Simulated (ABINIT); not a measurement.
# SnS (Pnma) in ABINIT: settings compared

The runs below take SnS through band structure, with LDA, PBEsol.

Program: ABINIT 10.8.3 (patched build). These are calculated values, not measurements. Logs are shortened: lines on timing, memory, paths and dates and some standing lists are left out, and cuts for length are marked. The log counts tension as positive stress, the text compression.

**Experimental background.**

“Linear dichroism of the optical properties of SnS and SnSe van der Waals crystals”, 2024, arxiv:2409.17412 reports, for a bulk crystal of SnS at 20 K: band gap 1.16 eV (indirect).

The results are compared with them further down.

### 1 Starting point

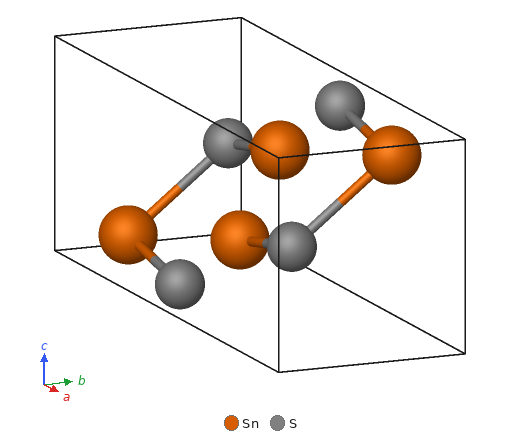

The structure, seen slightly off an axis (tin orange, sulfur grey).

### 2 Band structure, LDA

The input, run.abi:

```
# Datasets: ground state, then fixed potential
ndtset 2

# Pseudopotentials
pp_dirpath "./"
pseudos "Sn.LDA_PW-JTH.xml, S.LDA_PW-JTH.xml"

# Structure
acell 21.1649325958 7.5343380589 8.1900730241
rprim
     1.0000000000     0.0000000000     0.0000000000
     0.0000000000     1.0000000000     0.0000000000
     0.0000000000     0.0000000000     1.0000000000
ntypat 2
znucl 50 16
natom 8
typat 1 1 1 1 2 2 2 2
xcart
    18.6378396439     5.6507535442     7.2089022758
    13.1095592498     1.8835845147     3.1138657638
     8.0553733460     5.6507535442     5.0762072604
     2.5270929519     1.8835845147     0.9811707483
     3.1578079433     5.6507535442     4.2645710237
     7.4246583546     1.8835845147     0.1695345116
    13.7402742412     5.6507535442     8.0205385125
    18.0071246525     1.8835845147     3.9255020005
chkprim 0
chksymtnons 0
tolsym 1.0e-6

# Plane-wave basis
ecut 22.0
pawecutdg 44.0

# Exchange and correlation
ixc 7

# Bands and occupations
occopt 3
tsmear 0.05 eV

# SCF cycle
nstep 100

# Output
iomode 3
prtwf 0
prteig 0
prtebands 0
prtden1 1

# Dataset 1
kptopt1 1
ngkpt1 3 6 5
nshiftk1 1
shiftk1 0.0 0.0 0.0
nband1 48
tolvrs1 1.0e-9

# Dataset 2: bands along G-X-S-Y-G-Z-U-R-T-Z
iscf2 -2
getden2 1
nband2 54
nbdbuf2 4
tolwfr2 1.0e-11
kptopt2 -9
ndivsm2 5
prteig2 1
kptbounds2
     0.0000000000     0.0000000000     0.0000000000
     0.0000000000     0.5000000000     0.0000000000
     0.0000000000     0.5000000000     0.5000000000
     0.0000000000     0.0000000000     0.5000000000
     0.0000000000     0.0000000000     0.0000000000
     0.5000000000     0.0000000000     0.0000000000
     0.5000000000     0.5000000000     0.0000000000
     0.5000000000     0.5000000000     0.5000000000
     0.5000000000     0.0000000000     0.5000000000
     0.5000000000     0.0000000000     0.0000000000
```

Potentials or basis: JTH PAW LDA v2.0.

Run with:

```sh
abinit run.abi > log 2>&1
```

run.abo:

```text
.Version 10.8.3 of ABINIT
 DATASET    1 : space group Pn m a (# 62); Bravais oP (primitive ortho.)
================================================================================
 Values of the parameters that define the memory need for DATASET  1.
     intxc =       0    ionmov =       0      iscf =      17    lmnmax =      18
     lnmax =       6     mgfft =      90  mpssoang =       3    mqgrid =    6320
     natom =       8  nloc_mem =       2    nspden =       1   nspinor =       1
    nsppol =       1      nsym =       8    n1xccc =       1    ntypat =       2
    occopt =       3   xclevel =       1
       mpw =        6470          nfft =      103680          nkpt =          24
 PAW method is used; the additional fine FFT grid is defined by:
   mgfftf=       128    nfftf =    307200
================================================================================
================================================================================

 DATASET    2 : space group Pn m a (# 62); Bravais oP (primitive ortho.)
================================================================================
 Values of the parameters that define the memory need for DATASET  2.
     intxc =       0    ionmov =       0      iscf =      -2    lmnmax =      18
     lnmax =       6     mgfft =      90  mpssoang =       3    mqgrid =    6320
     natom =       8  nloc_mem =       2    nspden =       1   nspinor =       1
    nsppol =       1      nsym =       8    n1xccc =       1    ntypat =       2
    occopt =       3   xclevel =       1
       mpw =        6472          nfft =      103680          nkpt =         114
 PAW method is used; the additional fine FFT grid is defined by:
   mgfftf=       128    nfftf =    307200
================================================================================
================================================================================

--------------------------------------------------------------------------------
------------- Echo of variables that govern the present computation ------------
--------------------------------------------------------------------------------
 -outvars: echo values of preprocessed input variables --------
            acell      2.1164932596E+01  7.5343380589E+00  8.1900730241E+00 Bohr
              amu      1.18710000E+02  3.20660000E+01
          chkprim           0
      chksymtnons           0
             ecut      2.20000000E+01 Hartree
           getden1          0
           getden2          1
             iscf1         17
             iscf2         -2
                       outvar_i_n : Printing only first  50 k-points.
              ixc           7
           jdtset        1    2
                       outvar_i_n : Printing only first  50 k-points.
           kptopt1          1
           kptopt2         -9
         kptrlatt        3    0    0      0    6    0      0    0    5
          kptrlen1     4.09503651E+01
          kptrlen2     3.00000000E+01
            natom           8
            nband1         48
            nband2         54
           nbdbuf1          0
           nbdbuf2          4
           ndtset           2
           ndivsm1          0
           ndivsm2          5
            ngfft          90      32      36
          ngfftdg         128      48      50
             nkpt1         24
             nkpt2        114
            nstep         100
             nsym           8
           ntypat           2
           occopt           3
        pawecutdg      4.40000000E+01 Hartree
        prtebands           0
           prteig1          0
           prteig2          1
            prtwf           0
           shiftk1     0.00000000E+00  0.00000000E+00  0.00000000E+00
           shiftk2     5.00000000E-01  5.00000000E-01  5.00000000E-01
          spgroup          62
           tolsym      1.00000000E-06
           tolvrs1     1.00000000E-09
           tolvrs2     0.00000000E+00
[... 2272 lines left out ...]
- [ 21.1649326,   0.0000000,   0.0000000, ]
- [  0.0000000,   7.5343381,   0.0000000, ]
- [  0.0000000,   0.0000000,   8.1900730, ]
lattice_lengths: [  21.16493,    7.53434,    8.19007, ]
lattice_angles: [ 90.000,  90.000,  90.000, ] # degrees, (23, 13, 12)
lattice_volume:   1.3060198E+03
convergence: {deltae:  0.000E+00, res2:  0.000E+00, residm:  9.998E-12, diffor:  0.000E+00, }
etotal    :  -3.21083691E+02
entropy   :   0.00000000E+00
fermie    :   2.11637715E-01
cartesian_stress_tensor: null
pressure_GPa: null
xred      :
- [  8.8060E-01,   7.5000E-01,   8.8020E-01, Sn]
- [  6.1940E-01,   2.5000E-01,   3.8020E-01, Sn]
- [  3.8060E-01,   7.5000E-01,   6.1980E-01, Sn]
- [  1.1940E-01,   2.5000E-01,   1.1980E-01, Sn]
- [  1.4920E-01,   7.5000E-01,   5.2070E-01,  S]
- [  3.5080E-01,   2.5000E-01,   2.0700E-02,  S]
- [  6.4920E-01,   7.5000E-01,   9.7930E-01,  S]
- [  8.5080E-01,   2.5000E-01,   4.7930E-01,  S]
cartesian_forces: null
force_length_stats: {min: null, max: null, mean: null, }
...

 Integrated electronic density in atomic spheres:
 ------------------------------------------------
 Atom  Sphere_radius  Integrated_density
    1        2.51086         11.84094452
    2        2.51086         11.84094452
    3        2.51086         11.84094452
    4        2.51086         11.84094452
    5        1.90380          3.53883152
    6        1.90380          3.53883152
    7        1.90380          3.53883152
    8        1.90380          3.53883152

================================================================================

 ----iterations are completed or convergence reached----

 Mean square residual over all n,k,spin=   57.246E-13; max=  99.976E-13
 reduced coordinates (array xred) for    8 atoms
       0.880600000002      0.750000000000      0.880200000001
       0.619399999998      0.250000000000      0.380200000001
       0.380600000002      0.750000000000      0.619800000005
       0.119399999998      0.250000000000      0.119800000005
       0.149200000000      0.750000000000      0.520700000003
       0.350800000000      0.250000000000      0.020700000003
       0.649200000000      0.750000000000      0.979300000003
       0.850800000000      0.250000000000      0.479300000003

 cartesian coordinates (angstrom) at end:
    1      9.86271999332538     2.99024999797815     3.81478679740537
    2      6.93727999527046     0.99674999932605     1.64778679888292
    3      4.26271999712677     2.99024999797815     2.68621319818844
    4      1.33727999907185     0.99674999932605     0.51921319966599
    5      1.67103999886918     2.99024999797815     2.25671379847511
    6      3.92895999732943     0.99674999932605     0.08971379995266
    7      7.27103999506779     2.99024999797815     4.24428619711870
    8      9.52895999352805     0.99674999932605     2.07728619859625
 length scales= 21.164932595800  7.534338058900  8.190073024100 bohr
              = 11.199999992397  3.986999997304  4.333999997045 angstroms
 Eigenvalues (hartree) for nkpt= 114  k points:
 kpt#   1, nband= 54, wtk=  1.00000, kpt=  0.0000  0.0000  0.0000 (reduced coord)
  -0.57719   -0.57645   -0.57633   -0.57599   -0.57590   -0.57570   -0.57569   -0.57559
  -0.57549   -0.57546   -0.57545   -0.57498   -0.57485   -0.57471   -0.57392   -0.57390
  -0.57344   -0.57339   -0.57321   -0.57274   -0.30738   -0.29520   -0.25988   -0.24086
  -0.06900   -0.03044   -0.00589    0.02577    0.02594    0.06710    0.07097    0.07335
   0.08370    0.08580    0.11233    0.12316    0.13159    0.15567    0.17164    0.18035
   0.23075    0.30492    0.30595    0.30801    0.32048    0.33445    0.34924    0.37942
   0.38109    0.39105    0.40385    0.42696    0.43134    0.43781
 kpt#   2, nband= 54, wtk=  1.00000, kpt=  0.0000  0.0357  0.0000 (reduced coord)
  -0.57717   -0.57644   -0.57632   -0.57598   -0.57590   -0.57572   -0.57572   -0.57557
  -0.57550   -0.57545   -0.57544   -0.57500   -0.57484   -0.57471   -0.57392   -0.57390
  -0.57345   -0.57339   -0.57321   -0.57274   -0.30708   -0.29492   -0.25972   -0.24082
  -0.06940   -0.03123   -0.00578    0.02402    0.02543    0.06743    0.06955    0.07521
   0.08396    0.08555    0.11292    0.12328    0.13154    0.15665    0.17165    0.18022
   0.23119    0.30585    0.30714    0.30852    0.31720    0.33383    0.34936    0.37699
   0.37728    0.39203    0.40596    0.42793    0.42952    0.43788
 kpt#   3, nband= 54, wtk=  1.00000, kpt=  0.0000  0.0714  0.0000 (reduced coord)
[... 881 lines left out ...]
  -0.57547   -0.57547   -0.57525   -0.57525   -0.57481   -0.57481   -0.57387   -0.57387
  -0.57345   -0.57345   -0.57295   -0.57295   -0.30209   -0.30209   -0.24936   -0.24936
  -0.05817   -0.05817    0.02021    0.02021    0.04183    0.04183    0.07717    0.07717
   0.08933    0.08933    0.11909    0.11909    0.12361    0.12361    0.17718    0.17718
   0.29289    0.29289    0.29787    0.29787    0.34495    0.34495    0.34520    0.34520
   0.38195    0.38195    0.41482    0.41482    0.41800    0.41800
 kpt# 114, nband= 54, wtk=  1.00000, kpt=  0.5000  0.0000  0.0000 (reduced coord)
  -0.57691   -0.57691   -0.57611   -0.57611   -0.57585   -0.57585   -0.57553   -0.57553
  -0.57547   -0.57547   -0.57525   -0.57525   -0.57481   -0.57481   -0.57387   -0.57387
  -0.57344   -0.57344   -0.57295   -0.57295   -0.30234   -0.30234   -0.24935   -0.24935
  -0.05737   -0.05737    0.02233    0.02233    0.04067    0.04067    0.07684    0.07684
   0.08917    0.08917    0.11712    0.11712    0.12348    0.12348    0.17748    0.17748
   0.29465    0.29465    0.29615    0.29615    0.34597    0.34597    0.34671    0.34671
   0.38213    0.38213    0.41648    0.41648    0.41710    0.41710

== END DATASET(S) ==============================================================
================================================================================

 -outvars: echo values of variables after computation  --------
            acell      2.1164932596E+01  7.5343380589E+00  8.1900730241E+00 Bohr
           etotal1    -3.2108369099E+02
            fcart1    -3.9635185610E-04  6.7009334515E-30 -8.7783602923E-04
                       3.9635185610E-04 -6.7009334515E-30 -8.7783602923E-04
                      -3.9635185610E-04  6.7009334515E-30  8.7783602923E-04
                       3.9635185610E-04 -6.7009334515E-30  8.7783602923E-04
                      -1.8082140309E-04 -1.3401866903E-29 -5.8346774774E-04
                       1.8082140309E-04  6.7009334515E-30 -5.8346774774E-04
                      -1.8082140309E-04 -6.7009334515E-30  5.8346774774E-04
                       1.8082140309E-04  1.3401866903E-29  5.8346774774E-04
           strten1     7.3969827065E-05  8.3602581200E-05  8.0990833969E-05
                       0.0000000000E+00  0.0000000000E+00  0.0000000000E+00
           xangst      9.8627199933E+00  2.9902499980E+00  3.8147867974E+00
                       6.9372799953E+00  9.9674999933E-01  1.6477867989E+00
                       4.2627199971E+00  2.9902499980E+00  2.6862131982E+00
                       1.3372799991E+00  9.9674999933E-01  5.1921319967E-01
                       1.6710399989E+00  2.9902499980E+00  2.2567137985E+00
                       3.9289599973E+00  9.9674999933E-01  8.9713799953E-02
                       7.2710399951E+00  2.9902499980E+00  4.2442861971E+00
                       9.5289599935E+00  9.9674999933E-01  2.0772861986E+00
             xred      8.8060000000E-01  7.5000000000E-01  8.8020000000E-01
                       6.1940000000E-01  2.5000000000E-01  3.8020000000E-01
                       3.8060000000E-01  7.5000000000E-01  6.1980000000E-01
                       1.1940000000E-01  2.5000000000E-01  1.1980000000E-01
                       1.4920000000E-01  7.5000000000E-01  5.2070000000E-01
                       3.5080000000E-01  2.5000000000E-01  2.0700000003E-02
                       6.4920000000E-01  7.5000000000E-01  9.7930000000E-01
                       8.5080000000E-01  2.5000000000E-01  4.7930000000E-01
 Calculation completed.
```

Run time: 27 min. Hardware: 1 thread of Arm Neoverse V1, shared host; peak memory 0.75 GiB.

What came out:

* Free energy: -8737.1323 eV
* Pressure: -2.3 GPa
* Largest force: 0.050 eV/Å
* Band gap on the k mesh: 0.81 eV, indirect (least direct gap 0.92 eV)
* Band gap along the path: 0.74 eV, indirect (least direct gap 0.86 eV)
* Valence electrons inside the program's atomic spheres: Sn 11.84; S 3.54

Forces on the atoms (eV/Å):
```
Sn  -0.020  0.000 -0.045
Sn   0.020  0.000 -0.045
Sn  -0.020  0.000  0.045
Sn   0.020  0.000  0.045
S   -0.009  0.000 -0.030
S    0.009  0.000 -0.030
S   -0.009  0.000  0.030
S    0.009  0.000  0.030
```

Levels at the corners of the path, in eV from the valence-band top:
| point | band 37 | band 38 | band 39 | band 40 | band 41 | band 42 | band 43 | band 44 |
| --- | --- | --- | --- | --- | --- | --- | --- | --- |
| Γ | -1.82 | -1.16 | -0.73 | -0.49 | 0.88 | 2.90 | 2.93 | 2.99 |
| X | -0.99 | -0.99 | -0.89 | -0.89 | 1.24 | 1.24 | 1.61 | 1.61 |
| S | -2.36 | -2.36 | -1.41 | -1.41 | 2.78 | 2.78 | 2.99 | 2.99 |
| Y | -0.94 | -0.94 | -0.10 | -0.10 | 1.44 | 1.44 | 1.95 | 1.95 |
| Γ | -1.82 | -1.16 | -0.73 | -0.49 | 0.88 | 2.90 | 2.93 | 2.99 |
| Z | -2.04 | -2.04 | -0.57 | -0.57 | 2.62 | 2.62 | 2.66 | 2.66 |
| U | -1.06 | -1.06 | -1.06 | -1.06 | 1.61 | 1.61 | 1.61 | 1.61 |
| R | -1.60 | -1.60 | -1.60 | -1.60 | 2.63 | 2.63 | 2.63 | 2.63 |
| T | -0.72 | -0.72 | -0.06 | -0.06 | 1.40 | 1.40 | 1.90 | 1.90 |
| Z | -2.04 | -2.04 | -0.57 | -0.57 | 2.62 | 2.62 | 2.66 | 2.66 |

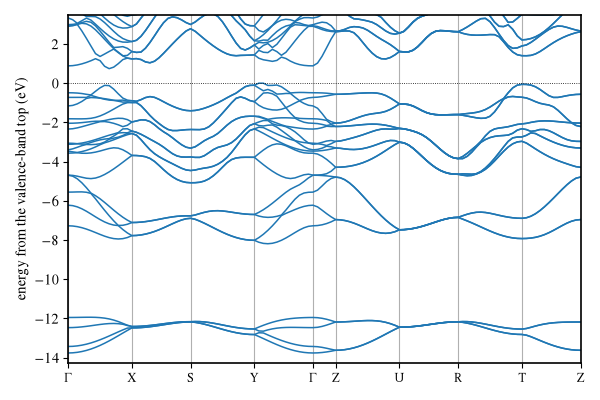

Bands along the path. Deeper bands lie below the picture.

Caveat: spin-orbit coupling is left out, which moves the levels of the heavy elements.

### 3 Band structure, PBEsol

run.abi: that of step 2 with these lines changed.

```diff
@@ -5,3 +5,3 @@
 pp_dirpath "./"
-pseudos "Sn.LDA_PW-JTH.xml, S.LDA_PW-JTH.xml"
+pseudos "Sn.GGA_PBE-JTH.xml, S.GGA_PBE-JTH.xml"
 
@@ -33,5 +33,6 @@
 pawecutdg 44.0
+pawxcdev 0
 
 # Exchange and correlation
-ixc 7
+ixc -116133
 
@@ -53,3 +54,3 @@
 kptopt1 1
-ngkpt1 3 6 5
+ngkpt1 2 5 4
 nshiftk1 1
```

Potentials or basis: JTH PAW PBE v2.0.

Run with:

```sh
abinit run.abi > log 2>&1
```

Wall time 26 min (1 thread of Arm Neoverse V1, shared host); peak memory 0.78 GiB.

It converged, with:

| Quantity | Value |
| --- | --- |
| Free energy | -8713.3953 eV |
| Pressure | -0.8 GPa |
| Largest force | 0.050 eV/Å |
| Band gap on the k mesh | 0.93 eV, indirect (least direct gap 1.39 eV) |
| Band gap along the path | 0.72 eV, indirect (least direct gap 0.85 eV) |
| Valence electrons inside the program's atomic spheres | Sn 11.82; S 3.53 |

Forces in eV/Å, atoms in the order of the input:
```
Sn   0.031  0.000  0.031
Sn  -0.031  0.000  0.031
Sn   0.031  0.000 -0.031
Sn  -0.031  0.000 -0.031
S   -0.042  0.000  0.028
S    0.042  0.000  0.028
S   -0.042  0.000 -0.028
S    0.042  0.000 -0.028
```

Stress tensor (GPa, compression positive):
```
-0.55  0.00  0.00
 0.00 -0.81  0.00
 0.00  0.00 -1.01
```

Levels at the corners of the path, in eV from the valence-band top:
| point | band 38 | band 39 | band 40 | band 41 | band 42 | band 43 |
| --- | --- | --- | --- | --- | --- | --- |
| Γ | -1.19 | -0.78 | -0.53 | 0.87 | 2.84 | 2.88 |
| X | -1.03 | -0.92 | -0.92 | 1.20 | 1.20 | 1.62 |
| S | -2.41 | -1.46 | -1.46 | 2.76 | 2.76 | 2.96 |
| Y | -0.99 | -0.11 | -0.11 | 1.44 | 1.44 | 1.94 |
| Γ | -1.19 | -0.78 | -0.53 | 0.87 | 2.84 | 2.88 |
| Z | -2.11 | -0.61 | -0.61 | 2.58 | 2.58 | 2.65 |
| U | -1.09 | -1.09 | -1.09 | 1.59 | 1.59 | 1.59 |
| R | -1.65 | -1.65 | -1.65 | 2.59 | 2.59 | 2.59 |
| T | -0.77 | -0.06 | -0.06 | 1.39 | 1.39 | 1.88 |
| Z | -2.11 | -0.61 | -0.61 | 2.58 | 2.58 | 2.65 |

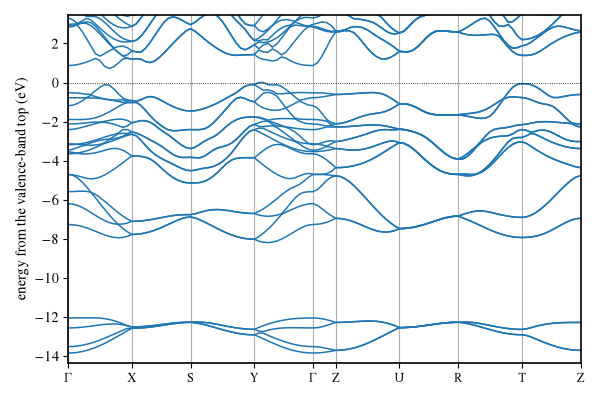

Bands along the path. Deeper bands lie below the picture.

Caveat: the PAW data sets were made with another functional, which shifts forces and pressure a little; spin-orbit coupling is left out, which moves the levels of the heavy elements; the mesh misses the band edges, which the band path finds closer together.

### 4 Against experiment

Step 2. Against the measured gap of SnS, 1.16 eV (indirect; 20 K; “Linear dichroism of the optical properties of SnS and SnSe van der Waals crystals”, 2024, arxiv:2409.17412), the calculated 0.74 eV is off by -0.42 eV. 2 values of this kind are on record (1.09 to 1.16 eV); this one was drawn at random. Spin-orbit coupling on Sn is left out. The value is that of LDA, without temperature or zero-point motion. Semilocal functionals fall short of measured gaps as a rule.

Step 3. Against the measured gap of SnS, 1.16 eV (indirect; 20 K; “Linear dichroism of the optical properties of SnS and SnSe van der Waals crystals”, 2024, arxiv:2409.17412), the calculated 0.72 eV is off by -0.44 eV. 2 values of this kind are on record (1.09 to 1.16 eV); this one was drawn at random. Spin-orbit coupling on Sn is left out. The value is that of PBEsol, without temperature or zero-point motion. Semilocal functionals fall short of measured gaps as a rule.
